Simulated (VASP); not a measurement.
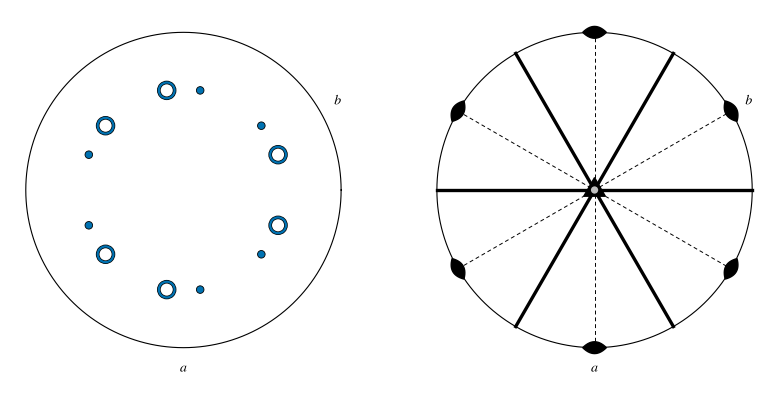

Stereographic projection: filled dots lie in the upper hemisphere, open rings in the lower; heavy lines are mirror planes (a heavy rim: a mirror in the plane of the page); lens, triangle, square and hexagon are 2-, 3-, 4- and 6-fold axes, a lens in an open square is −4, a triangle in an open hexagon −6; thin dashed diameters join the ends of axes that lie in the page; a small open circle marks inversion. The c axis points at the viewer. Left: one general form; right: the symmetry elements. Computed from the symmetry operations of a computed or model structure of composition Eu2O3.

Which point group is this?

-3m (D3d), order 12, trigonal system: one threefold axis, three twofold axes, three mirror planes, an inversion centre.

Which physical properties does it allow?

It is centrosymmetric, so neither piezoelectric nor pyroelectric; it is not chiral.

Cost: the PW91 cell relaxation behind this (5 atoms in its input) took 38 min (wall time) on one MPI rank of AMD EPYC 9R14 (Zen 4). Launch command: `mpirun -np 1 vasp_std > vasp.out`. The host was shared with other jobs.
